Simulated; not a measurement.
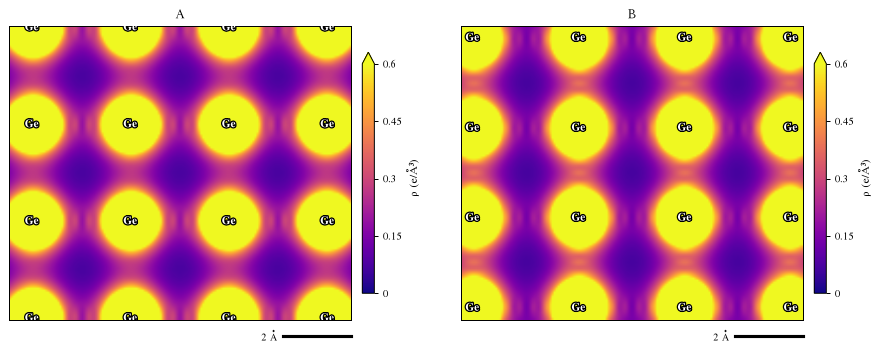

Ge. The valence charge density (pseudo) of two cells that differ in size and shape, on the (010) plane of each (indices in the axes of the calculation cell), at one length scale and on one colour scale: B has 21.1 Å³ an atom and A 19.6.

Space group Cmmm; a cell that goes back to a database of computed crystals (as listed there, or changed since), not necessarily the ambient phase.

These are results of DFT PBEsol, scalar-relativistic, plane waves, PAW, not measurements.

The larger cell:

```cif
data_structure
_symmetry_space_group_name_H-M 'P 1'
_symmetry_Int_Tables_number 1
_cell_length_a 3.0997
_cell_length_b 3.0997
_cell_length_c 2.6308
_cell_angle_alpha 90.000
_cell_angle_beta 90.000
_cell_angle_gamma 123.505
_cell_volume 21.08
loop_
_atom_site_label
_atom_site_type_symbol
_atom_site_fract_x
_atom_site_fract_y
_atom_site_fract_z
_atom_site_occupancy
Ge1 Ge 0.50000 0.50000 0.00000 1
```

The smaller cell: a = 2.878 Å, b = 2.878 Å, c = 2.833 Å, α = 90.00°, β = 90.00°, γ = 123.51°.

**What changes from the larger cell to the smaller?**

From the larger cell to the smaller, one Ge–Ge contact goes from 2.63 to 2.83 Å, and the density at its midpoint from 0.38 to 0.27 e/Å³, the ELF there from 0.65 to 0.60; the pressure goes from −7 to −3.3 GPa.

Timing: of two timed runs behind this (PBEsol single point), the shorter needed 12 s of wall time and the longer 15 s, on one thread of Intel Xeon Platinum 8488C (Sapphire Rapids). Launch command: `dft run input.yaml --threads 1 --pin off --max-ram 2560MiB --backend cpu --events-out ev --progress --plain --runs-dir out`. The hosts were shared, and the program was a development build.
